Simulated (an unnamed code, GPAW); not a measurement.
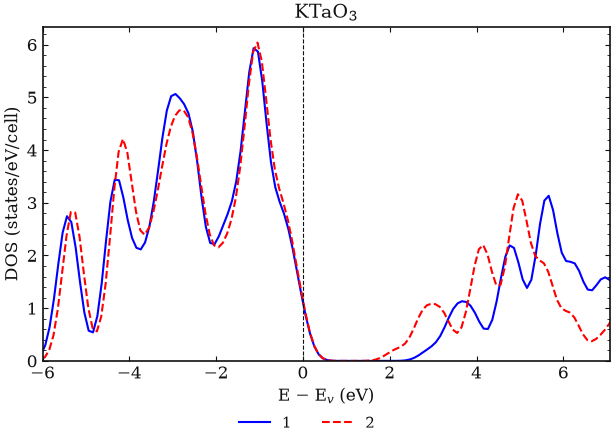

Total densities of states of cubic perovskite-type KTaO3, space group Pm-3m, 5 atoms in the cell (cubic a = 3.988 Å), by two methods on the same cell. The DOS curves are built from the levels of the k mesh with Gaussians 0.55 eV wide, which also blur the band edges; ripples of that width can come from the mesh. Each is counted from its own valence-band top.

Q: Which curve is which? The methods: LDA (unnamed-code LAPW), PBEsol+U (4 eV) (GPAW).

A: 1 is PBEsol+U (4 eV) (GPAW); 2 is LDA (unnamed-code LAPW). PBEsol+U (4 eV) (GPAW) gives a gap of 2.84 eV and LDA (unnamed-code LAPW) gives a gap of 2.08 eV.

Settings. PBEsol+U (4 eV) (GPAW): Ta d U = 4 eV, PAW data sets generated in the run's folder for this functional, no spin polarisation, no spin-orbit coupling, 7×7×7 k mesh, 800 eV cutoff, Fermi-Dirac smearing of 0.05 eV (GPAW). LDA (unnamed-code LAPW): all-electron LAPW, no spin polarisation, no spin-orbit coupling, 7×7×7 k mesh, Fermi-Dirac smearing of 0.05 eV (unnamed code).

Gaps are the smallest over all k points computed. The two runs differ in program as well. The cell is at −6 GPa in LDA (unnamed-code LAPW) and 3 GPa in PBEsol+U (4 eV) (GPAW). Spin-orbit coupling is left out, which matters for Ta. LDA, GGA and most meta-GGA functionals understate gaps.

Wall-clock times with 5 atoms in the input: LDA band structure in the unnamed code, 25 s on 4 threads. Ran on Intel Xeon at 2.5 GHz (Skylake/Cascade Lake). Time covers all that its run computed. The hosts were shared with other jobs. The unnamed code was a development build.
